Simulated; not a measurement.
**Single-point calculation, with input and output: TaN (part 1 of 2)**

TaN (slab, 30 atoms in the cell), computed with DFT PBEsol, scalar-relativistic, plane waves, PAW, no spin polarisation.

The structure derives from an entry of the Crystallography Open Database. It belongs to a series of runs on one base structure; here: (1 0 1) slab cut from the bulk. Figures and captions count atoms from 1; the log counts them from 0 in places.

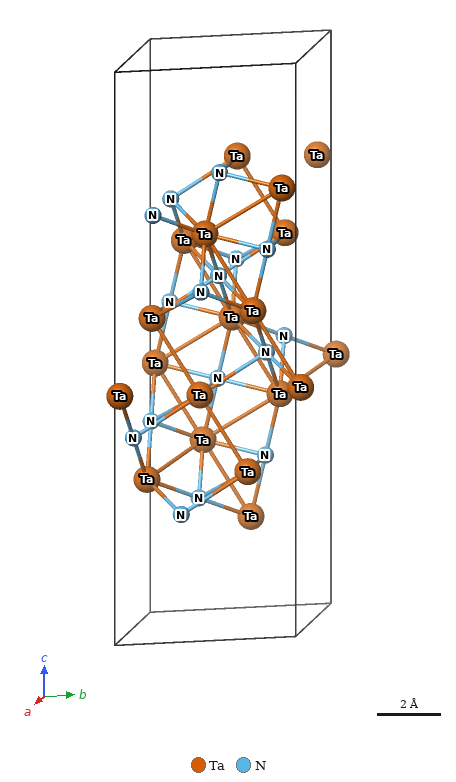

Figure 1. The structure (ball-and-stick view of the cell of the calculation, with the vacuum cut short, seen slightly off an axis). An atom can appear more than once, as a periodic image.

**Key numbers**

| quantity | value |
| --- | --- |
| outcome | converged |
| electrons treated | 270 |
| free energy | −152787.8515 eV |
| work function, top face | 4.00 eV |
| work function, bottom face | 3.38 eV |
| Fermi energy | 6.711 eV |
| gap on the k-point mesh | none (metallic) |
| work function (upper face) | 4.00 eV |
| largest force (length of the vector) | 5.399 eV/Å |
| hardware | 4 threads of Arm Neoverse V2, 24 GiB of memory available, shared host |
| wall time | 3.6 min (CPU time 14 min) |
| peak memory | 4 GiB |

Warnings of the run: the k-point mesh lowers the symmetry that the run can use; the exchange-correlation potential is rough where the density is thin. Spin–orbit coupling is left out, which matters for Ta.

**The input**
```yaml
crystal:
  lattice:
    - [5.2050894098, 0.0, 0.0]
    - [-2.6025447049, 5.3619526793, 0.0]
    - [0.0, 0.0, 26.7982473639]
  atoms:
    - { symbol: Ta, position: [0.3088966308, 0.6177932616, 0.2798690488] }
    - { symbol: "N", position: [0.4266898924, 0.3533797847, 0.3102319386] }
    - { symbol: "N", position: [0.9266898924, 0.3533797847, 0.3102319386] }
    - { symbol: Ta, position: [0.5444831539, 0.0889663079, 0.3405948285] }
    - { symbol: Ta, position: [0.8533797847, 0.7067595694, 0.3557762734] }
    - { symbol: "N", position: [0.3533797847, 0.7067595694, 0.3557762734] }
    - { symbol: Ta, position: [0.1622764155, 0.324552831, 0.3709577183] }
    - { symbol: "N", position: [0.2800696771, 0.0601393542, 0.4013206081] }
    - { symbol: "N", position: [0.7800696771, 0.0601393542, 0.4013206081] }
    - { symbol: Ta, position: [0.3978629387, 0.7957258773, 0.4316834979] }
    - { symbol: Ta, position: [0.7067595694, 0.4135191389, 0.4468649428] }
    - { symbol: "N", position: [0.2067595694, 0.4135191389, 0.4468649428] }
    - { symbol: Ta, position: [0.0156562002, 0.0313124005, 0.4620463877] }
    - { symbol: "N", position: [0.1334494618, 0.7668989236, 0.4924092775] }
    - { symbol: "N", position: [0.6334494618, 0.7668989236, 0.4924092775] }
    - { symbol: Ta, position: [0.2512427234, 0.5024854468, 0.5227721674] }
    - { symbol: Ta, position: [0.5601393542, 0.1202787083, 0.5379536123] }
    - { symbol: "N", position: [0.0601393542, 0.1202787083, 0.5379536123] }
    - { symbol: Ta, position: [0.869035985, 0.7380719699, 0.5531350572] }
    - { symbol: "N", position: [0.9868292465, 0.473658493, 0.583497947] }
    - { symbol: "N", position: [0.4868292465, 0.473658493, 0.583497947] }
    - { symbol: Ta, position: [0.1046225081, 0.2092450162, 0.6138608368] }
    - { symbol: Ta, position: [0.4135191389, 0.8270382778, 0.6290422817] }
    - { symbol: "N", position: [0.9135191389, 0.8270382778, 0.6290422817] }
    - { symbol: Ta, position: [0.7224157697, 0.4448315393, 0.6442237266] }
    - { symbol: "N", position: [0.8402090312, 0.1804180625, 0.6745866164] }
    - { symbol: "N", position: [0.3402090312, 0.1804180625, 0.6745866164] }
    - { symbol: Ta, position: [0.9580022928, 0.9160045856, 0.7049495063] }
    - { symbol: Ta, position: [0.2668989236, 0.5337978472, 0.7201309512] }
    - { symbol: "N", position: [0.7668989236, 0.5337978472, 0.7201309512] }
basis:
  ecutwfc: 420
kpoints:
  mp_grid: { grid: [8, 7, 1] }
hamiltonian:
  xc: pbesol
scf:
  occupations: { method: gaussian, width: 0.1 }
output:
  forces: true
  stress: true
  eigenvalues: true
  write_density: true
  write_potential: true
  elf: true
  volumetric_format: npy
efield:
  axis: 3
  dipole_correction: true
  ramp_width: 0.04
```

Launch command:
```bash
dft run input.yaml --threads 4 --pin off --max-ram 10240MiB --backend cpu --events-out ev --progress --plain --runs-dir out
```

**Output**
```
Warning: crystal.symmetry: narrowed to the stabiliser of the k-point mesh — unitary ops 2 → 1; excluded 1 operation that carries a point of the 8×7×1 mesh (shift [0, 0, 0]) off the mesh (the run samples exactly the mesh kpoints.mp_grid names, as under crystal.symmetry.detect: false, and its converged state has the mesh's symmetry, not the crystal's; ε∞, the Born charges and the force constants of a linear response (`dielectric:` by the response, `phonons.method: dfpt`) are averaged over those of the crystal's operations that the state keeps within a tolerance, where `mesh_tensors`, `unaveraged_element` or `gamma_mean_max_change_ev_ang2` stands beside them; a row that `dielectric.field_direction` solves alone is averaged likewise, with nothing beside; a Γ-centred mesh of equal divisions is mapped onto itself by every operation and keeps the whole group, as does a half-shifted one under kpoints.further_shifts: images)
Engine: dft, aarch64-unknown-linux-gnu
Pseudopotentials: kind: paw
Pseudopotential: Ta, paw, valence charge 13, recommended cutoff 420 eV (normal), Ta.paw
Pseudopotential: N, paw, valence charge 5, recommended cutoff 420 eV (normal), N.paw
Functional definition: PBEsol
  exchange = pbesol_x
  correlation = pbesol_c
Crystal: 30 atoms, lattice volume = 747.924 Å³
Basis set: ecut = 420 eV, 14545 PW (Γ), exchange–correlation on 72×80×360 points (8 copies of the dense FFT grid, shifted against one another)
Bands: 165, of which v1, the nominal top of the filled ones, is band 135 counted from 1 (134 counted from 0)
Symmetry: 1 space group operations
k-points: 29 of 56 (time reversal used)
Non-local potential: Ta, projectors of the file, l = 0: 3, l = 1: 2, l = 2: 2, l = 3: 1
Non-local potential: N, projectors of the file, l = 0: 2, l = 1: 2, l = 2: 1
PAW form: soft (Blöchl's): semilocal exchange-correlation on the pseudo side does not see the compensation charge
PAW frozen core: Ta, regenerated for the run's functional, and the local potential with it (the file was generated under x = pbe(κ = 0.804, μ = 0.2195149727645171), c = pbe(β = 0.06672455060314922))
PAW frozen core: N, regenerated for the run's functional, and the local potential with it (the file was generated under x = pbe(κ = 0.804, μ = 0.2195149727645171), c = pbe(β = 0.06672455060314922))
PAW one-centre angular grid: Ta, 590 points (default); XC on 64 Gauss nodes
PAW one-centre angular grid: N, 110 points (default); XC on 64 Gauss nodes
Initial density: superposition of atomic densities (neutral atoms: chi_scale 0, normalization atom), corrected by the library's trained network
Initial wavefunctions: pseudopotential atomic-orbital guess
Functional: x = pbesol(κ = 0.804, μ = 0.12345679012345678), c = pbesol(β = 0.046)
SCF iter   1: F=—  HF=-152788.215591 eV  |F-HF|=—  |Δ(HF+E_count)|=         —  Δρ=1.13e-2  dr2=1.07e1  ethr=1.77e-3  p=-0.116 e·Å  D=-2.80e-2 V/Å  ΔV_dip=0.75 eV  dr2_dipole=1.25e0  V_vac-E_F(+/−)=4.38/3.63 eV  ⟨swp⟩=9.0  Hψ=24906  notcnv=0
efield: sawtooth ramp at fractional position 0.9800 (placed from the atoms, in the widest stretch of the axis that holds none; the zero of the levels goes with the place), width 0.0400; the density the first Hamiltonian is built on has a dipole p = -0.116 e·Å; the dipole correction subtracts the counter field D = -2.80e-2 V/Å, which shifts the + side's vacuum level by +0.75 eV against the − side's; the planar-averaged density in the ramp window peaks in size at 1.6e-5 e/Å³
preconditioner: auto → LDOS  [metal: Δε(μ)=0.013 eV  Ē_g=8.323 eV  σ=0.100 eV  W_gap=0.07  n_scr=140 (ndim 8)  ℏωp=16.6 eV  f_vac=0.467  D(μ)=10.51/eV (n_scr^D=58)  β→1.0]
SCF iter   2: F=—  HF=-152788.059249 eV  |F-HF|=—  |Δ(HF+E_count)|=   1.56e-1  Δρ=9.60e-3  dr2=5.63e0  ethr=1.77e-3  p=-0.085 e·Å  D=-2.06e-2 V/Å  ΔV_dip=0.55 eV  dr2_dipole=1.20e0  V_vac-E_F(+/−)=3.86/3.30 eV  ⟨swp⟩=2.8  Hψ=6822  notcnv=0  defer=568
SCF iter   3: F=—  HF=-152787.839872 eV  |F-HF|=—  |Δ(HF+E_count)|=   2.19e-1  Δρ=1.50e-3  dr2=8.49e-2  ethr=1.77e-3  p=-0.096 e·Å  D=-2.33e-2 V/Å  ΔV_dip=0.63 eV  dr2_dipole=3.82e-2  V_vac-E_F(+/−)=4.08/3.46 eV  ⟨swp⟩=2.1  Hψ=5159  notcnv=0  defer=556
SCF iter   4: F=—  HF=-152787.852996 eV  |F-HF|=—  |Δ(HF+E_count)|=   1.31e-2  Δρ=1.11e-3  dr2=3.84e-2  ethr=3.14e-5  p=-0.096 e·Å  D=-2.31e-2 V/Å  ΔV_dip=0.62 eV  dr2_dipole=5.96e-3  V_vac-E_F(+/−)=4.04/3.42 eV  ⟨swp⟩=2.1  Hψ=6181  notcnv=0  defer=558
SCF iter   5: F=—  HF=-152787.850832 eV  |F-HF|=—  |Δ(HF+E_count)|=   2.16e-3  Δρ=3.96e-4  dr2=3.55e-3  ethr=1.42e-5  p=-0.095 e·Å  D=-2.29e-2 V/Å  ΔV_dip=0.61 eV  dr2_dipole=7.59e-4  V_vac-E_F(+/−)=4.03/3.41 eV  ⟨swp⟩=2.0  Hψ=4754  notcnv=0  defer=558
SCF iter   6: F=—  HF=-152787.851256 eV  |F-HF|=—  |Δ(HF+E_count)|=   4.24e-4  Δρ=3.65e-4  dr2=4.38e-3  ethr=1.31e-6  p=-0.095 e·Å  D=-2.31e-2 V/Å  ΔV_dip=0.62 eV  dr2_dipole=2.58e-3  V_vac-E_F(+/−)=4.01/3.39 eV  ⟨swp⟩=2.6  Hψ=6410  notcnv=0  defer=558
SCF iter   7: F=—  HF=-152787.851079 eV  |F-HF|=—  |Δ(HF+E_count)|=   1.78e-4  Δρ=1.18e-4  dr2=5.04e-4  ethr=1.31e-6  p=-0.095 e·Å  D=-2.31e-2 V/Å  ΔV_dip=0.62 eV  dr2_dipole=1.82e-4  V_vac-E_F(+/−)=4.01/3.39 eV  ⟨swp⟩=2.0  Hψ=5219  notcnv=0  defer=558
SCF iter   8: F=—  HF=-152787.851061 eV  |F-HF|=—  |Δ(HF+E_count)|=   1.80e-5  Δρ=4.55e-5  dr2=3.16e-5  ethr=1.87e-7  p=-0.096 e·Å  D=-2.32e-2 V/Å  ΔV_dip=0.62 eV  dr2_dipole=2.27e-9  V_vac-E_F(+/−)=4.00/3.38 eV  ⟨swp⟩=2.0  Hψ=6124  notcnv=0  defer=558
SCF iter   9: F=—  HF=-152787.851465 eV  |F-HF|=—  |Δ(HF+E_count)|=   4.04e-4  Δρ=3.57e-5  dr2=3.76e-5  ethr=1.17e-8  p=-0.096 e·Å  D=-2.32e-2 V/Å  ΔV_dip=0.62 eV  dr2_dipole=1.23e-5  V_vac-E_F(+/−)=4.00/3.38 eV  ⟨swp⟩=2.4  Hψ=8349  notcnv=0  defer=554
SCF iter  10: F=—  HF=-152787.851464 eV  |F-HF|=—  |Δ(HF+E_count)|=   1.61e-6  Δρ=1.48e-5  dr2=9.95e-6  ethr=1.17e-8  p=-0.096 e·Å  D=-2.32e-2 V/Å  ΔV_dip=0.62 eV  dr2_dipole=6.36e-6  V_vac-E_F(+/−)=4.00/3.38 eV  ⟨swp⟩=2.3  Hψ=5796  notcnv=0  defer=554
SCF iter  11: F=—  HF=-152787.851464 eV  |F-HF|=—  |Δ(HF+E_count)|=   8.82e-9  Δρ=7.34e-6  dr2=1.98e-6  ethr=3.68e-9  p=-0.096 e·Å  D=-2.32e-2 V/Å  ΔV_dip=0.62 eV  dr2_dipole=5.48e-7  V_vac-E_F(+/−)=4.00/3.38 eV  ⟨swp⟩=2.0  Hψ=5468  notcnv=0  defer=554
SCF iter  12: F=—  HF=-152787.851464 eV  |F-HF|=—  |Δ(HF+E_count)|=   1.54e-8  Δρ=2.63e-6  dr2=1.91e-7  ethr=7.35e-10  p=-0.096 e·Å  D=-2.31e-2 V/Å  ΔV_dip=0.62 eV  dr2_dipole=1.06e-7  V_vac-E_F(+/−)=4.00/3.38 eV  ⟨swp⟩=2.0  Hψ=6148  notcnv=0  defer=554
SCF iter  13: F=-152787.851463 eV  HF=-152787.851464 eV  |F-HF|=3.30e-8  |Δ(HF+E_count)|=   2.47e-8  Δρ=9.76e-7  dr2=2.80e-8  ethr=3.70e-11  p=-0.096 e·Å  D=-2.31e-2 V/Å  ΔV_dip=0.62 eV  dr2_dipole=1.80e-8  V_vac-E_F(+/−)=4.00/3.38 eV  ⟨swp⟩=24.6  Hψ=44524  notcnv=0
SCF 1 converged in 13 iterations: F = -152787.851463 eV  dr2 = 2.80e-8
  greatest PAW one-centre occupation: 1.000 electrons in one spin orbital (limit 2), on the Ta atom at site 6 (counted from 0), in its partial waves of l = 0
```

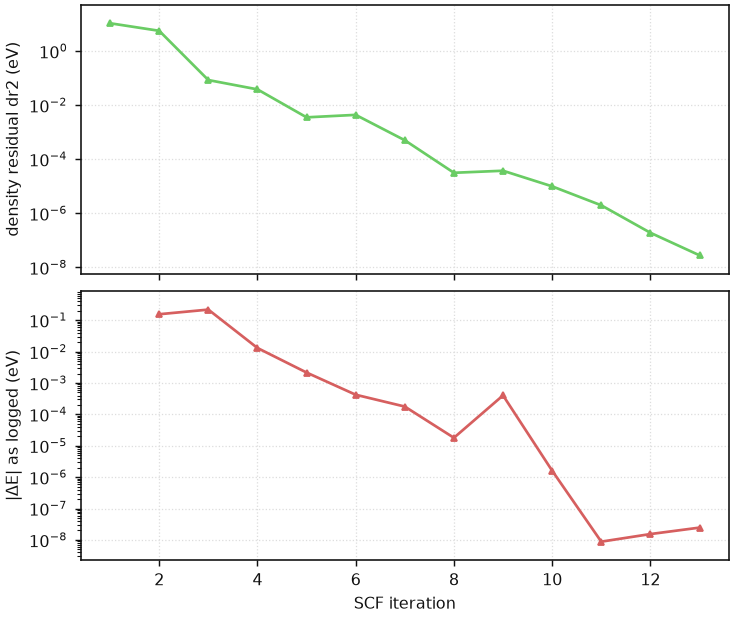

Figure 2. Convergence of the self-consistent field: density residual dr2 and size of the energy change against the SCF iteration. The residual falls almost steadily, with no more than small rises.

```
WARN: The output density's exchange-correlation potential varies sharply where the density is thin. Do not read a vacuum level from v_tot or v_xc, or from such a field of the output density. On a cell that repeats whose density bears no net charge and no dipole along the vacuum's axis use v_es (v_loc + v_h of the components); under efield.dipole_correction with no amplitude use v_es + v_field, which holds any external_charges[].barrier, or the levels of the report's work_function block, which leave it out; under a non-zero efield.amplitude the vacuum is tilted and has no level; on a cell that repeats and bears such a dipole with no correction it is tilted too, and efield.dipole_correction with no amplitude gives each side of its ramp a level where efield: is served; in a cell that repeats whose density bears a net charge (total_charge, or a fill off its count) it is curved and has none; of a slab under crystal.periodic whose density bears no net charge use v_es, which has a level on each side, short of where the two are joined; of another it falls or rises all the way out and has none; of a slab beside external_charges read slab_vacuum_level instead, which it has where they leave it neutral. The grid or the basis barely resolves most such structure, and the values can differ between equally converged runs; as a rule a tighter scf.convergence.dr2_threshold does not remove it. Where the density itself ripples (under the LDA too) a higher basis.ecutwfc lessens it. The files hold the spikes' plane waves up to the density's cutoff. Files: v_tot_of_output_density and the like, and their columns of v_z.tsv (output.write_potential); v_xc_of_output_density and the like, and their columns of v_comp_z.tsv (output.write_potential_components). Measured: with its Gaussian average of σ = 0.25 Å subtracted twice, the exchange-correlation potential is over 0.1 eV at 2957 of the grid points where the equally averaged density (valence and model cores) is under 1e-3 e/Å³, and 0.788 eV at the most among them, at an averaged density of 1.6e-7 e/Å³. The input density's (outcome.potential() and, of a run that writes arrays, v_tot and v_xc) is over 0.1 eV, so measured, at 59 points of its own thin density, 0.251 eV at the most. See output.write_potential in the manual, Limitations
SCF converged after 13 iterations
Free energy (F): -152787.851463 eV
Harris-Foulkes:  -152787.851464 eV  (|F-HF|=3.30e-8)
Internal energy: -152787.770922 eV  (E = F + TS)
E sigma→0 (E₀):  -152787.811193 eV
Entropy (-TS):   -0.080541 eV (-2.685 meV/atom)
Fermi energy:    6.711183 eV
Dipole field:    D = -0.023052 V/Å  (p = -0.095280 e·Å, saw-weighted, corrected)
Work function:   Φ+ = 3.9966 eV   Φ− = 3.3788 eV
Levels:          The Fermi level and band energies are counted from a zero that moves with the ramp; work functions are not
--- Per-component energies (eV) ---
  E_band       = -4437.647618
  E_kinetic    = 7428.795239
  E_local      = -318422.862885  (includes V_loc(G=0)·N_el)
  E_nonlocal   = 940.728393
  E_hartree    = 155905.577738
  E_xc         = -4137.775307
  E_vxc        = -4184.382432  (∫ρ·V_xc dr)
  E_paw        = -125922.199032  (= ΣΔE_a)
  E_vpaw       = -2012.391245  (= ΣTr[D̂ρ^β])
  E_aug_tail   = 0.004213  (compensation charges beyond the density's cutoff)
  E_efield     = 0.001098  (sawtooth field / dipole correction)
  E_vefield    = 1.268276  (∫n·V_field dr)
  E_ewald      = 131416.333441
  E_core_change = 3.626179  (= ΣΔE_core)
  E_smearing   = -0.080541  (= −TS)
  E_closure    = -0.000000  (closes the sum)
  Σ components = -152787.851463   (vs F -152787.851463, Δ=0.00e0)
--- Forces (eV/Å), atoms counted from 1 ---
  atom   1  Ta    -0.00215034    -2.68456488     4.68476846
  atom   2  N      0.38189885     1.51539979    -0.43854612
  atom   3  N     -0.38069667     1.51545492    -0.44141655
  atom   4  Ta     0.00096660     1.74766622    -2.19940617
  atom   5  Ta     0.00223121    -1.68959638    -0.11722470
  atom   6  N     -0.00107196    -0.31500358    -0.48180498
  atom   7  Ta    -0.00024481     0.37294282    -0.93155055
  atom   8  N     -0.07385908    -0.10937761    -0.16181265
  atom   9  N      0.07382406    -0.11038508    -0.16128825
  atom  10  Ta    -0.00012327    -0.28122776     0.35059653
  atom  11  Ta    -0.00006759     0.03075304     0.04874593
  atom  12  N     -0.00022416     0.16271819    -0.04827229
  atom  13  Ta    -0.00059603    -0.09218817     0.06294951
  atom  14  N     -0.01005068    -0.02533929    -0.11527232
  atom  15  N      0.00957190    -0.02502631    -0.11455704
  atom  16  Ta     0.00155422     0.01808745     0.16022579
  atom  17  Ta     0.00043432     0.17495899    -0.36253793
  atom  18  N     -0.00065605    -0.10976035    -0.20726621
  atom  19  Ta    -0.00122962     0.17373125    -0.10170157
  atom  20  N      0.11547928     0.15730849    -0.16725826
  atom  21  N     -0.11532555     0.15820022    -0.16867335
  atom  22  Ta    -0.00122206    -0.16381988     0.72820636
  atom  23  Ta     0.00122554     0.08697160     1.64094997
  atom  24  N     -0.00193721     0.33182785     0.94230978
  atom  25  Ta     0.00342983    -1.90803764     2.57257038
  atom  26  N      0.43272374    -0.12153212     0.14990909
  atom  27  N     -0.43489416    -0.12341839     0.15257488
  atom  28  Ta     0.00223718    -0.68540958    -2.25392748
  atom  29  Ta    -0.00163314    -1.44286099    -3.52945743
  atom  30  N      0.00040574     3.44154963     0.50806109
  max |Σ_I F_I| component: 1.06e-4 eV/Å
--- Stress (GPa, compression-positive) ---
       -4.766026       0.000996       0.000324
        0.000996      -5.215045       0.390904
        0.000324       0.390904      -3.664478
  P = ⅓ Tr σ = -4.5485 GPa (-45.485 kbar)
--- Band table (eV; the first three rows and the last of 29) ---
```
